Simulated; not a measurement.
## Geometry relaxation of GaN (part 2 of 2)

Continued. System: GaN (P6₃mc, 4 atoms in the cell). Method: DFT PBE+D3(BJ), scalar-relativistic, plane waves, PAW, no spin polarisation; cutoff 420 eV, 12×12×6 k-mesh, Gaussian smearing of 0.02 eV. The structure derives from an entry of the Crystallography Open Database.

Geometry of the input (Å; fractional positions):
```
3.1800  0.0000  0.0000
-1.5900  2.7540  0.0000
0.0000  0.0000  5.1660
Ga 0.3333  0.6667  0.0000
Ga 0.6667  0.3333  0.5000
N  0.3333  0.6667  0.3750
N  0.6667  0.3333  0.8750
```

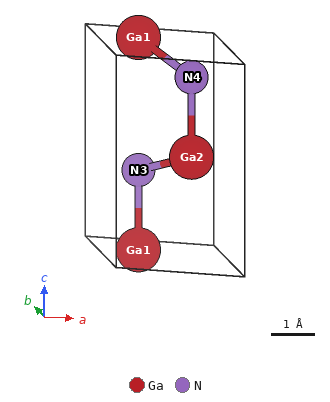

**Figure 1.** The geometry at step 3 of the log (ball-and-stick view of the cell of the calculation, seen slightly off an axis; atoms are numbered from 1 in the order of the input).

What the program printed, continued:
```
SCF iter   1: F=—  HF=-8336.834382 eV  |F-HF|=—  |Δ(HF+E_count)|=         —  Δρ=1.11e-4  dr2=6.05e-6  ethr=1.66e-8  ⟨swp⟩=2.4  Hψ=8123  notcnv=0
preconditioner: auto → Resta (q_TF=auto, 2.618 Å⁻¹)  ε∞=4.9  [insulator: Δε(μ)=1.843 eV  Ē_g=16.521 eV  σ=0.020 eV  W_gap=1.00  n_scr=22 (ndim 8)  ℏωp=32.8 eV  f_vac=0.010  D(μ)=0.00/eV (n_scr^D=0)  ε∞_Penn≈4.9]
SCF iter   2: F=—  HF=-8336.834383 eV  |F-HF|=—  |Δ(HF+E_count)|=   1.01e-6  Δρ=2.75e-5  dr2=3.05e-7  ethr=1.66e-8  ⟨swp⟩=2.0  Hψ=2128  notcnv=0
SCF iter   3: F=—  HF=-8336.834383 eV  |F-HF|=—  |Δ(HF+E_count)|=   5.56e-9  Δρ=1.50e-5  dr2=8.79e-8  ethr=7.51e-11  ⟨swp⟩=4.0  Hψ=6047  notcnv=0
SCF iter   4: F=-8336.834383 eV  HF=-8336.834383 eV  |F-HF|=6.84e-9  |Δ(HF+E_count)|=   2.83e-8  Δρ=3.57e-6  dr2=5.50e-9  ethr=7.51e-11  ⟨swp⟩=4.2  Hψ=6239  notcnv=0
SCF 6 converged in 4 iterations: F = -8336.834383 eV  dr2 = 5.50e-9
relax step   6: F+E_penalty+E_count = -8336.83438340 eV  Δ(F+E_penalty+E_count) = +7.144e-5 eV  max|allowed force component| = 6.548e-6 eV/Å  Δτ_max = 0.0001 Å  P = +0.002 GPa  Ω = 46.091 Å³  energy of the carried Pulay correction = -8.043e-5 eV  (4 SCF iters, dr2 threshold 2.70e-8 eV, accepted)
iter 1 solved again at ethr=2.17e-8 eV; its pass at ethr=3.10e-3 eV (dr2=7.81e-6 eV) is discarded
SCF iter   1: F=—  HF=-8336.834472 eV  |F-HF|=—  |Δ(HF+E_count)|=         —  Δρ=4.78e-6  dr2=5.74e-9  ethr=2.17e-8  ⟨swp⟩=3.1  Hψ=11925  notcnv=0
SCF iter   2: F=—  HF=-8336.834475 eV  |F-HF|=—  |Δ(HF+E_count)|=   2.82e-6  Δρ=3.04e-6  dr2=2.45e-9  ethr=1.59e-11  ⟨swp⟩=2.0  Hψ=3058  notcnv=0
SCF iter   3: F=—  HF=-8336.834475 eV  |F-HF|=—  |Δ(HF+E_count)|=   1.20e-9  Δρ=1.72e-6  dr2=9.48e-10  ethr=6.80e-12  ⟨swp⟩=3.0  Hψ=3467  notcnv=0
SCF iter   4: F=—  HF=-8336.834475 eV  |F-HF|=—  |Δ(HF+E_count)|=  9.79e-10  Δρ=8.08e-7  dr2=2.06e-10  ethr=2.63e-12  ⟨swp⟩=2.1  Hψ=2055  notcnv=0
SCF iter   5: F=-8336.834475 eV  HF=-8336.834475 eV  |F-HF|=1.64e-11  |Δ(HF+E_count)|=  2.86e-10  Δρ=1.87e-7  dr2=1.43e-11  ethr=1.00e-12  ⟨swp⟩=2.9  Hψ=6644  notcnv=0
SCF 7 converged in 5 iterations: F = -8336.834475 eV  dr2 = 1.43e-11
relax step   7: F+E_penalty+E_count = -8336.83447516 eV  Δ(F+E_penalty+E_count) = -9.176e-5 eV  max|allowed force component| = 2.996e-5 eV/Å  Δτ_max = 0.0000 Å  P = +0.003 GPa  Ω = 46.091 Å³  stress off target by 4.52e-3 GPa  SCF on the basis re-selected at this cell (its energy is not comparable with the rows above)  (5 SCF iters)
```

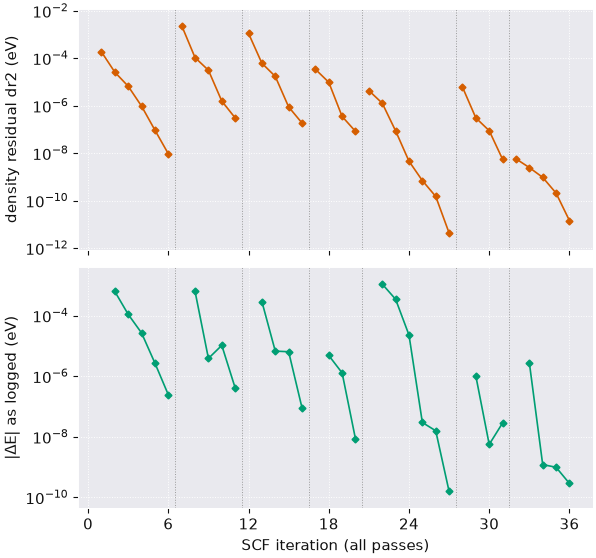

**Figure 2.** Convergence of the self-consistent field: density residual dr2 and size of the energy change against the SCF iteration. The dotted lines part the SCF passes of the relaxation: geometry steps, rejected trials and re-solves on a re-selected basis. The 7 passes take 4 to 7 iterations each, 36 in all.

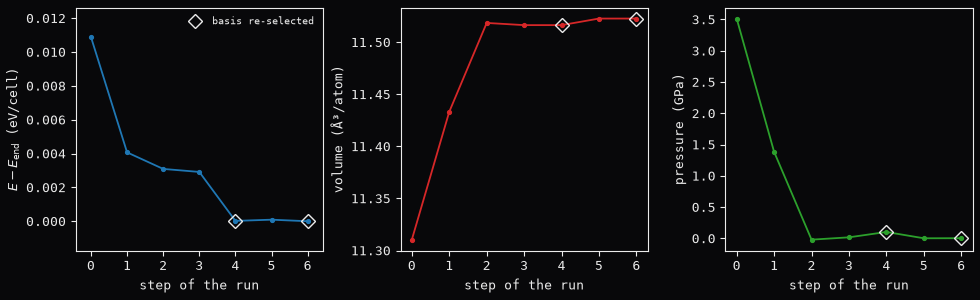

**Figure 3.** Progress of the relaxation, step by step (the first geometry is step 0 here and step 1 in the log).

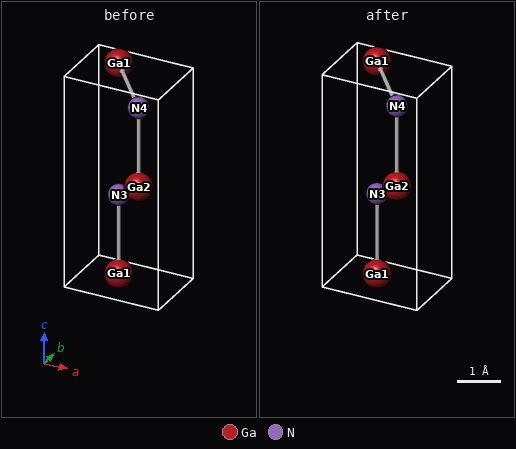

**Figure 4.** Before (left) and after (right) the relaxation, at one scale (ball-and-stick view of the cell of the calculation, seen slightly off an axis). The energy falls by 10.8 meV per cell of the calculation in 4 geometry steps. Largest force component: 0.14 eV/Å at the start, under 0.0001 eV/Å at the end. Pressure: 3.51 GPa at the start and 0.00 GPa at the end. The largest moves relative to the cell, 0.004 Å, are those of Ga1, Ga2, N3 and N4. Largest moves by element: N 0.004 Å, Ga 0.004 Å. Cell: a = b 3.180 → 3.197 Å (+0.5 %), c 5.166 → 5.209 Å (+0.8 %). Volume +1.9 %. Distances before and after: Ga1–N3 1.937 → 1.962 Å, Ga1–N4 1.946 → 1.954 Å. The space group stays P6_3mc (No. 186). The energy change given includes the shifts at the re-selections in mid-walk, which come without any move. A last SCF at the same geometry on a re-selected plane-wave basis shifts the energy by −0.1 meV per cell of the calculation. (Atoms are counted from 1 in the order of the input.)

```
basis re-selected at this cell: Δ(F+E_penalty+E_count) = -9.176e-5 eV, ΔP = +0.001 GPa vs the last step (what re-selecting the basis moved, of the pressure what is left beyond the Pulay correction that the steps carried, after the strain that the cell walked since its last selection, with what the two solves' SCF thresholds leave and, on support functions, any second-order correction that the steps lacked; it is no measure of the basis error at this ecutwfc). This SCF's stress stands 4.52e-3 GPa from its target on what of the cell is left free (relax.cell.stress_tol is 5.00e-2 GPa) and its largest allowed force component is 3.00e-5 eV/Å (relax.f_tol is 5.00e-3 eV/Å): within both
SCF converged after 5 iterations
Free energy (F): -8336.834475 eV
Harris-Foulkes:  -8336.834475 eV  (|F-HF|=1.64e-11)
Internal energy: -8336.834475 eV  (E = F + TS)
E sigma→0 (E₀):  -8336.834475 eV
Fermi energy:    10.485304 eV
--- Per-component energies (eV) ---
  E_band       = -14.388997
  E_kinetic    = 493.839391
  E_local      = -3918.077383  (includes V_loc(G=0)·N_el)
  E_nonlocal   = 948.787115
  E_hartree    = 1802.077871
  E_xc         = -257.409736
  E_vxc        = -268.034753  (∫ρ·V_xc dr)
  E_paw        = -4240.859358  (= ΣΔE_a)
  E_vpaw       = -875.059293  (= ΣTr[D̂ρ^β])
  E_aug_tail   = 0.000103  (compensation charges beyond the density's cutoff)
  E_ewald      = -3164.184971
  E_disp       = -1.007508  (pairwise vdW)
  E_smearing   = -0.000000  (= −TS)
  E_closure    = -0.000000  (closes the sum)
  Σ components = -8336.834475   (vs F -8336.834475, Δ=0.00e0)
--- Forces (eV/Å), atoms counted from 1 ---
  atom   1  Ga    -0.00000000     0.00000000     0.00002951
  atom   2  Ga     0.00000000     0.00000000     0.00002951
  atom   3  N     -0.00000000    -0.00000000    -0.00003041
  atom   4  N      0.00000000    -0.00000000    -0.00003041
  max |Σ_I F_I| component: 1.79e-6 eV/Å
--- Stress (GPa, compression-positive) ---
        0.002613       0.000000       0.000000
        0.000000       0.002613      -0.000000
        0.000000      -0.000000       0.004520
  P = ⅓ Tr σ = 0.0032 GPa (0.032 kbar)
--- Band table (eV; the first three rows and the last of 76) ---
  k-point 0: bands = ["-6.3394", "-5.4707", "-3.9160", "-3.9012", "-3.9012", "-3.8422", "-3.8422", "-3.6572", "-3.6572", "-3.5625", "-3.5625", "-2.3127", "2.5701", "8.5433", "8.5433", "9.5223", "9.5635", "9.5635", "11.4069", "13.7634", "18.6977", "19.4165"]
  k-point 1: bands = ["-6.2609", "-5.4990", "-3.8998", "-3.8998", "-3.8923", "-3.8485", "-3.8485", "-3.6485", "-3.6485", "-3.5667", "-3.5667", "-2.5848", "3.0619", "8.6082", "8.6082", "8.7061", "9.4919", "9.4919", "12.0984", "13.8174", "18.5058", "19.4493"]
  k-point 2: bands = ["-6.0529", "-5.6005", "-3.8938", "-3.8938", "-3.8639", "-3.8639", "-3.7959", "-3.6267", "-3.6267", "-3.5797", "-3.5797", "-3.1181", "4.2484", "7.2764", "8.7890", "8.7890", "9.2989", "9.2989", "13.0954", "13.9033", "18.1099", "18.5454"]
  k-point 75: bands = ["-5.3084", "-5.3084", "-3.7847", "-3.7847", "-3.7698", "-3.7698", "-3.6369", "-3.6369", "-3.6135", "-3.6135", "-1.8706", "-1.8706", "3.4478", "3.4478", "5.4232", "5.4232", "8.1037", "8.1037", "15.9156", "15.9156", "16.8615", "16.8615"]
--- Relaxed structure (5 steps of the walk, 5 accepted, 2 SCFs on fresh bases) ---
  F+E_penalty+E_count = -8336.83447516 eV   max|allowed force component| = 2.996e-5 eV/Å   (the final SCF, on the basis selected at the relaxed cell)
  cell:  # Å, volume = 46.0910 Å³
    - [3.1965630197105197, 2.9017861669324537e-11, -2.374130062379127e-18]
    - [-1.5982815098803902, 2.7683047798526985, 9.572022465479677e-19]
    - [-3.856841890464786e-18, -4.311867036083856e-19, 5.208571038100685]
  atoms:
    - { symbol: Ga, position: [0.3333333333333333, 0.6666666666666666, -0.0008110330280776974] }
    - { symbol: Ga, position: [0.6666666666666665, 0.3333333333333333, 0.49918896697192217] }
    - { symbol: N, position: [0.3333333333333333, 0.6666666666666666, 0.3758110330280776] }
    - { symbol: N, position: [0.6666666666666665, 0.3333333333333333, 0.8758110330280776] }
```

Trajectory as extended XYZ (Å, eV, eV/Å), 7 frames, from step=1 to step=7:
```
4
Lattice="3.1800 0.0000 0.0000 -1.5900 2.7540 0.0000 0.0000 0.0000 5.1660" Properties=species:S:1:pos:R:3:forces:R:3 step=1 energy=-8336.82359 pressure_GPa=3.51
Ga    0.0000    1.8360    0.0000    0.0000   0.0000  -0.1362
Ga    1.5900    0.9180    2.5830    0.0000   0.0000  -0.1362
N     0.0000    1.8360    1.9372    0.0000   0.0000   0.1362
N     1.5900    0.9180    4.5202    0.0000   0.0000   0.1362
4
Lattice="3.1886 0.0000 0.0000 -1.5943 2.7614 0.0000 0.0000 0.0000 5.1941" Properties=species:S:1:pos:R:3:forces:R:3 step=2 energy=-8336.83041 pressure_GPa=1.38
Ga    0.0000    1.8409   -0.0003    0.0000   0.0000  -0.0966
Ga    1.5943    0.9205    2.5968    0.0000   0.0000  -0.0966
N     0.0000    1.8409    1.9480    0.0000   0.0000   0.0966
N     1.5943    0.9205    4.5451    0.0000   0.0000   0.0966
4
Lattice="3.1963 0.0000 0.0000 -1.5982 2.7681 0.0000 0.0000 0.0000 5.2074" Properties=species:S:1:pos:R:3:forces:R:3 step=3 energy=-8336.83138 pressure_GPa=-0.02
Ga    0.0000    1.8454   -0.0025    0.0000   0.0000  -0.0419
Ga    1.5982    0.9227    2.6013    0.0000   0.0000  -0.0419
N     0.0000    1.8454    1.9553    0.0000   0.0000   0.0420
N     1.5982    0.9227    4.5590    0.0000   0.0000   0.0420
4
Lattice="3.1960 0.0000 0.0000 -1.5980 2.7679 0.0000 0.0000 0.0000 5.2074" Properties=species:S:1:pos:R:3:forces:R:3 step=4 energy=-8336.83156 pressure_GPa=0.02
Ga    0.0000    1.8452   -0.0044    0.0000   0.0000   0.0031
Ga    1.5980    0.9226    2.5993    0.0000   0.0000   0.0031
N     0.0000    1.8452    1.9571    0.0000   0.0000  -0.0029
N     1.5980    0.9226    4.5608    0.0000   0.0000  -0.0029
4
Lattice="3.1960 0.0000 0.0000 -1.5980 2.7679 0.0000 0.0000 0.0000 5.2074" Properties=species:S:1:pos:R:3:forces:R:3 step=5 energy=-8336.83446 pressure_GPa=0.10
Ga    0.0000    1.8452   -0.0044    0.0000   0.0000   0.0027
Ga    1.5980    0.9226    2.5993    0.0000   0.0000   0.0027
N     0.0000    1.8452    1.9571    0.0000   0.0000  -0.0027
N     1.5980    0.9226    4.5608    0.0000   0.0000  -0.0027
4
Lattice="3.1966 0.0000 0.0000 -1.5983 2.7683 0.0000 0.0000 0.0000 5.2086" Properties=species:S:1:pos:R:3:forces:R:3 step=6 energy=-8336.83438 pressure_GPa=0.00
Ga    0.0000    1.8455   -0.0042    0.0000   0.0000   0.0000
Ga    1.5983    0.9228    2.6001    0.0000   0.0000   0.0000
N     0.0000    1.8455    1.9574    0.0000   0.0000   0.0000
N     1.5983    0.9228    4.5617    0.0000   0.0000   0.0000
4
Lattice="3.1966 0.0000 0.0000 -1.5983 2.7683 0.0000 0.0000 0.0000 5.2086" Properties=species:S:1:pos:R:3:forces:R:3 step=7 energy=-8336.83447 pressure_GPa=0.00
Ga    0.0000    1.8455   -0.0042    0.0000   0.0000   0.0000
Ga    1.5983    0.9228    2.6001    0.0000   0.0000   0.0000
N     0.0000    1.8455    1.9574    0.0000   0.0000   0.0000
N     1.5983    0.9228    4.5617    0.0000   0.0000   0.0000
```

Cost: a run of the PBE+D3(BJ) cell relaxation behind this (4 atoms in its input) needed 4.7 s on 8 threads of Intel Xeon 6975P-C (Granite Rapids), with a peak memory of 0.56 GiB. The command was `dft run input.yaml --threads 8 --pin off --max-ram 20480MiB --backend cpu --events-out ev --progress --plain --runs-dir out`. The host was shared, and the program was a development build.
